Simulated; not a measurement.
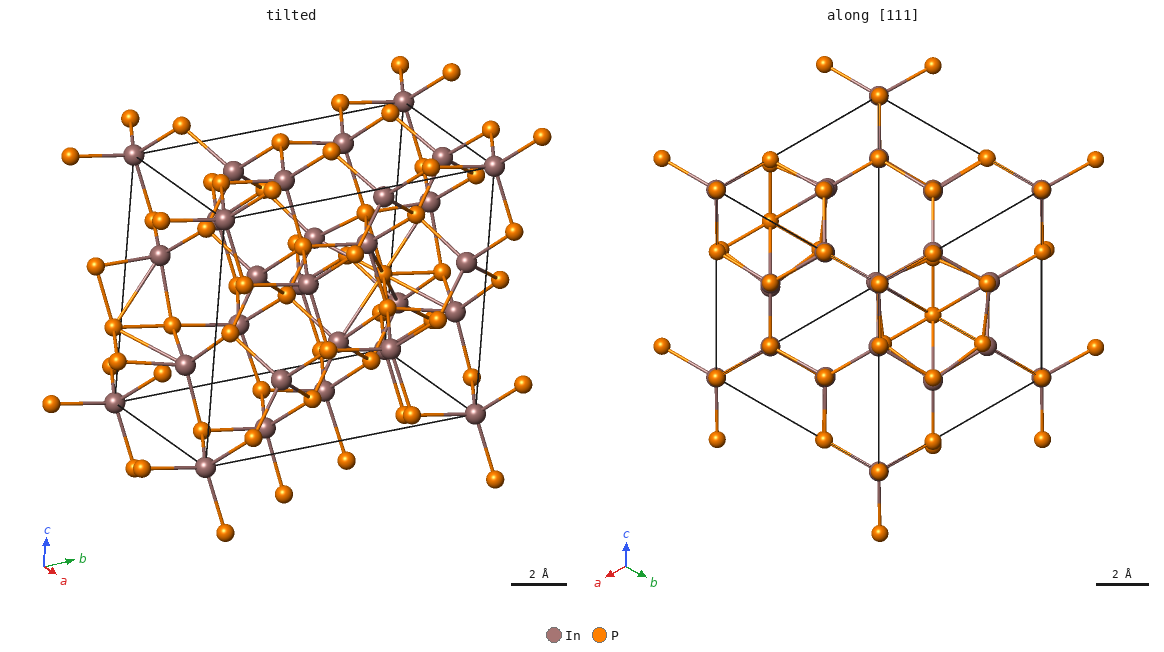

View slightly off an axis and along [111], drawn as a ball-and-stick model. The frame is the simulation cell; atoms at its boundary are shown with their periodic copies. Some atoms of the next cells are drawn as well. Cell: a = 10.038 Å, b = 10.038 Å, c = 10.038 Å, α = 77.89°, β = 77.89°, γ = 77.89°.

Explain the picture.

- It has the composition In18P19.
- The cell comprises 1 formula unit: 18 In, 19 P.
- The bonds build a three-dimensional framework.

Starting structure: a structure listed in the Materials Project, repeated into a supercell with a point defect put in. The atoms were relaxed in a fixed cell with the program, DFT PBE, scalar-relativistic, plane waves, PAW.

Run time: the PBE relaxation behind this (37 atoms in its input) took 14 min of wall time on 4 threads of Arm Neoverse V1, with a peak memory of 3.9 GiB. The host was shared, and the program was a development build.
